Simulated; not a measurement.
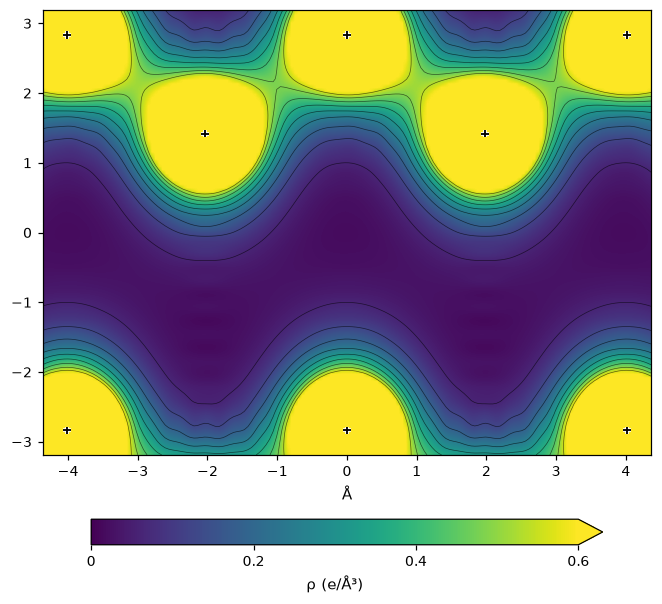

The valence charge density (pseudo) on a plane through atoms (crosses mark nuclei in the plane).

The calculation used DFT PBEsol, scalar-relativistic, plane waves, PAW.

Candidates:
A. Ge, a = 4.01 Å, b = 4.01 Å, c = 5.68 Å, α = 90.00°, β = 90.00°, γ = 90.00°. Space group Imma; a point of a scan over the structure, not its minimum; not relaxed (largest force 0.4 eV/Å); PAW files of the earlier set (soft_1).
B. ZnSe, a = 4.13 Å, b = 4.13 Å, c = 5.67 Å, α = 90.00°, β = 90.00°, γ = 90.00°. Space group P2₁/m; a point of a scan over the structure, not its minimum; a structure from a database of computed crystals, not necessarily the ambient phase; changed on purpose from its base cell (mode 11 frozen in at -0.022 Å, equal normal strain along x, y and z +0.0250); not relaxed (largest force 0.7 eV/Å); computed pressure about −4 GPa in this cell; PAW files of the earlier set (soft_1).

> Which candidate gave the map?

Candidate A: Ge on the (100) plane of the calculation cell, which holds Ge. Ge–Ge (2.43 Å): the density is about 0.51 e/Å³ at the midpoint. Ge–Ge (2.48 Å): ρ at the midpoint is about 0.48 e/Å³.

Run times: of two timed runs behind this (PBEsol single point; inputs of 4 atoms), the shorter took 49 s of wall time and the longer 69 s, on 2 threads of Arm Neoverse N1. Launch command: `dft run input.yaml --threads 2 --pin off --max-ram 4096MiB --backend cpu --events-out ev --progress --plain --runs-dir out`. The hosts were shared, and the program was a development build.
